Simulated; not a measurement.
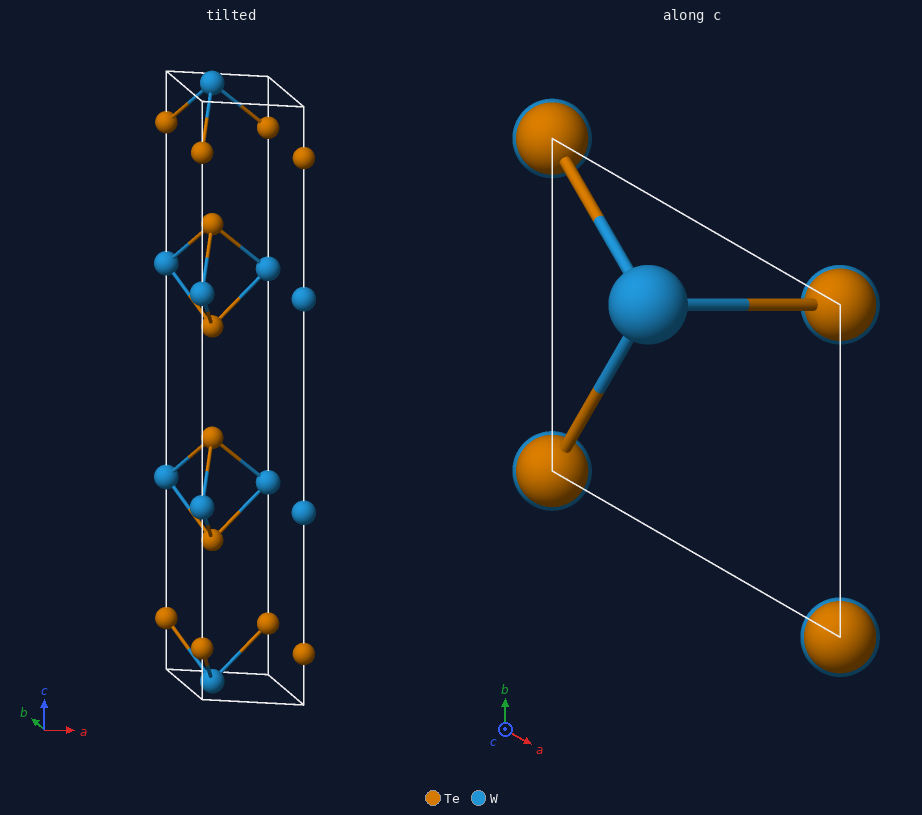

An orthographic ball-and-stick view of the structure, slightly off an axis and along the c axis. The frame is the conventional unit cell; atoms at its boundary are shown with their periodic copies.

Cell constants: a = 3.500 Å, b = 3.500 Å, c = 21.356 Å, α = 90.00°, β = 90.00°, γ = 120.00°.

A stick is drawn for Te–W up to 3.43 Å (cut-off distances).

Question: What is the formula unit?

Answer: Te$_{2}$W. The cell holds 6 Te, 3 W, counting shared atoms by their share.

Question: State the space group and its number.

Answer: P-6m2 (No. 187), with Te on 2g, Te on 2h, Te on 2h, W on 2g and W on 1c.

Question: What lies around Te?

Answer: Three W in a trigonal pyramidal arrangement at about 2.7 Å.

Question: What is the topology of the bonding, in broad terms?

Answer: The contacts within bonding distance build Te2W layers parallel to (001).

Its origin is a structure listed in the Materials Project. It is drawn as it came out of a relaxation with the program, DFT PBE+D3(BJ), scalar-relativistic, plane waves, PAW.

Time and hardware: a run of the PBE+D3(BJ) cell relaxation behind this (9 atoms in its input) took 1.7 min of wall time on 4 threads of Intel Xeon Platinum 8259CL (Skylake/Cascade Lake), with a peak memory of 1.1 GiB. The host was shared with other jobs. The program was a development build.
